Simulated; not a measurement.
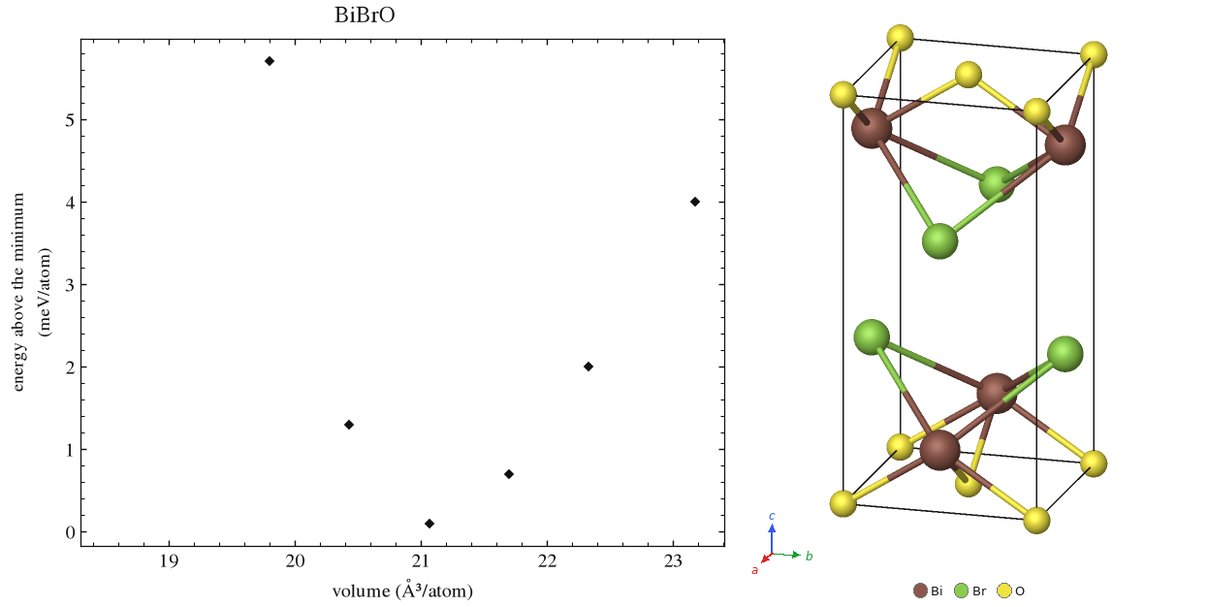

The figure shows the energy above the minimum against volume for BiBrO, space group P4/nmm (No. 129). The conventional cell is drawn beside the plot.

Cell as given: a = 3.906 Å, b = 3.906 Å, c = 8.284 Å, α = 90.00°, β = 90.00°, γ = 90.00°; 6 atoms.

Method: third-order Birch-Murnaghan fit to density functional energies at scaled volumes of the given relaxed cell, shape and atoms relaxed at each volume (as far as symmetry leaves them free); energies count from the fitted minimum; plane waves with PAW datasets, Γ-centred k mesh. Level: PBEsol, no spin polarisation.

wave cutoff 420 eV; k mesh 8×8×4; occupations Gaussian; smearing width 0.02 eV.

The points at volume 18.537 Å³/atom and 19.169 Å³/atom are left out of the plot. What values does the calculation give there?

```tsv
volume (Å³/atom)	energy above the minimum (meV/atom)
18.537	32.6
19.169	15.3
```

Limits of the calculation: pressure derivative unusual.

Time and hardware: 8 of the runs behind this (inputs of 6 atoms) took 30 to 80 s of wall time each (median 65 s), on 1 to 4 threads of Arm Neoverse V1 or Arm Neoverse V2. The hosts were shared with other jobs. The program was a development build.
